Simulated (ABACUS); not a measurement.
**C: 7 runs along one coordinate**

System: C (P6₃/mmc, 8 atoms in the cell).
Method: Kohn-Sham DFT of a periodic cell, PBE, PseudoDojo NC SR 0.4.1 PBE standard, no spin polarisation (ABACUS 3.10.1).

The 7 runs differ only in the geometry, by an even scaling of the cell at fixed fractional positions. The structure derives from an entry of the Crystallography Open Database.

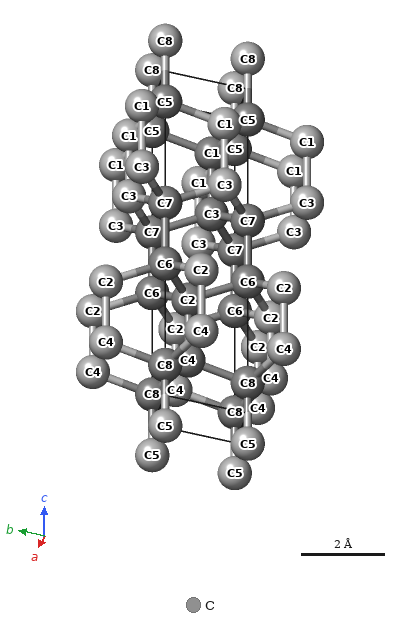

Figure 1. The structure of run 4 (ball-and-stick view of the cell of the calculation, seen at an oblique angle; neighbours outside the cell are drawn fainter; atoms are numbered from 1 in the order of the input).

**The input of run 4**
```
INPUT_PARAMETERS
suffix              C
calculation         scf
basis_type          pw
pseudo_dir          ./
symmetry            1
dft_functional      pbe
ecutwfc             82
pseudo_rcut         10
nspin               1
nbands              20
ks_solver           dav
smearing_method     fd
smearing_sigma      0.00367493
scf_thr             1e-08
scf_nmax            100
mixing_type         broyden
mixing_beta         0.7
cal_force           1
cal_stress          1
kpar                4
```

**File STRU of run 4**
```
ATOMIC_SPECIES
C 12.0110 C.upf

LATTICE_CONSTANT
1.8897261246

LATTICE_VECTORS
2.5221000000 0.0000000000 0.0000000000
-1.2610500000 2.1842026709 0.0000000000
0.0000000000 0.0000000000 8.2371000000

ATOMIC_POSITIONS
Direct

C
0.0
8
0.6666666667 0.3333333333 0.8437500000 1 1 1
0.3333333333 0.6666666667 0.3437500000 1 1 1
0.6666666667 0.3333333333 0.6562500000 1 1 1
0.3333333333 0.6666666667 0.1562500000 1 1 1
0.0000000000 0.0000000000 0.9062500000 1 1 1
0.0000000000 0.0000000000 0.4062500000 1 1 1
0.0000000000 0.0000000000 0.5937500000 1 1 1
0.0000000000 0.0000000000 0.0937500000 1 1 1
```

**File KPT of run 4**
```
K_POINTS
0
Gamma
12 12 4 0 0 0
```

Command:
```bash
OMP_NUM_THREADS=1 mpirun -np 4 abacus > log
```

Run 2 differs from it as follows:
```diff
-2.5221000000 0.0000000000 0.0000000000
--1.2610500000 2.1842026709 0.0000000000
-0.0000000000 0.0000000000 8.2371000000
+2.4880133891 0.0000000000 0.0000000000
+-1.2440066945 2.1546827999 0.0000000000
+0.0000000000 0.0000000000 8.1257741910
```

**Results, with one run withheld**

```csv
run,volume per atom (Å³),"free energy per atom, from the lowest run given (meV)",pressure (GPa),gap on the mesh (eV)
1,5.332,36.41,32.98,4.63
2,5.445,?,?,?
3,5.559,5.02,11.60,4.52
4,5.672,0.00,2.32,4.47
5,5.785,1.25,−6.13,4.42
6,5.899,8.21,−13.82,4.37
7,6.012,20.36,−20.82,4.33
```

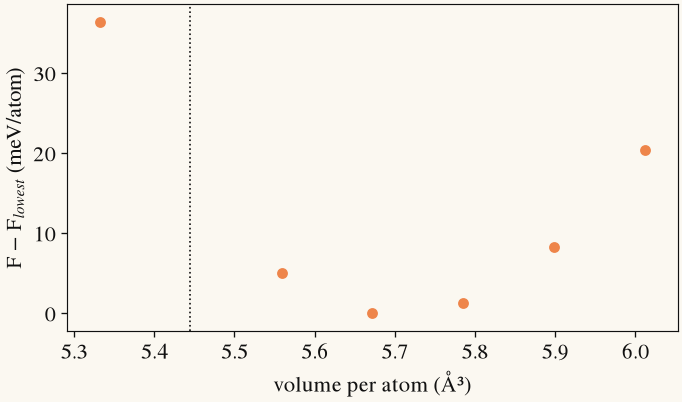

Figure 2. Free energy per atom of the runs given; the dotted line marks run 2.

Estimate the energy of run 2 from the others.

A cubic polynomial in V^(−2/3) (the Birch–Murnaghan form), fitted to the 6 runs given, misses them by at most 0.02 meV per atom. With x = V^(−2/3) − 0.31330 Å⁻², it reads F = −0.24998 + 34.163 x + 1.7713e+05 x² − 98713 x³ (meV per atom). At run 2 it gives 17.00 meV per atom, and the run itself gives 16.93. The slope of the fit gives a pressure −dF/dV of 22.04 GPa there, and the run prints 21.79 GPa. The two needn't agree exactly: the fit is approximate, and the printed stress carries an error of its own. The fit has its minimum at 5.705 Å³ per atom, where V d²F/dV² gives 434 GPa. Cell shape and fractional positions are held, so this is the stiffness under even scaling; the relaxed bulk modulus wasn't computed. The gap on the mesh goes, without turning, from 4.63 eV in run 1 to 4.33 eV in run 7; run 2 has 4.58 eV. These are gaps of this functional on this mesh, which can miss the band edges; they aren't the measured gap.

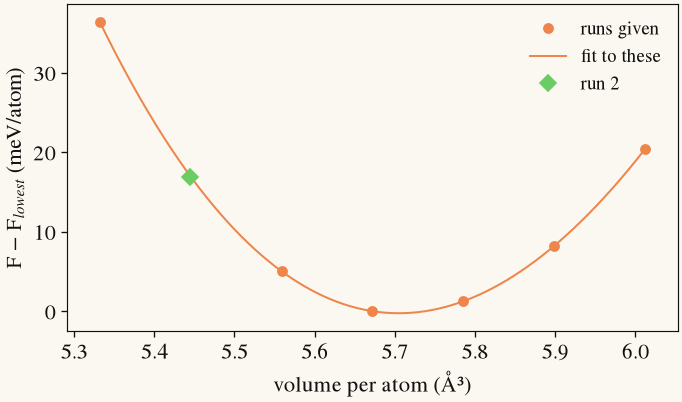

Figure 3. The fit and the withheld run.

**Some lines of the output (run 2)**
```
[...]
                          Volume (Bohr^3) = 293.966
                             Volume (A^3) = 43.5612
 E_Fermi        1.1987466084         16.3097843323
 E_Fermi        1.2572690304         17.1060227328
 E_Fermi        1.2730015082         17.3200740735
 E_Fermi        1.2726879377         17.3158077290
 E_Fermi        1.2054019437         16.4003348150
 E_Fermi        1.2055185302         16.4019210549
 E_KS(sigma->0) -96.2861914366       -1310.0408422560
 E_Fermi        1.2055292851         16.4020673827
 final etot is -1310.0408423 eV
 EFERMI = 16.402067383 eV
 TOTAL-PRESSURE: 217.862501 KBAR
 !FINAL_ETOT_IS -1310.0408422559969495 eV
```

Time and hardware: 7 timed runs behind this (PBE equation of state; inputs of 8 atoms) took 8.7 to 13 s of wall time each (median 9.1 s), on 4 MPI ranks of AMD EPYC 9R45 (Zen 5). The hosts were shared with other jobs, which can slow a run.
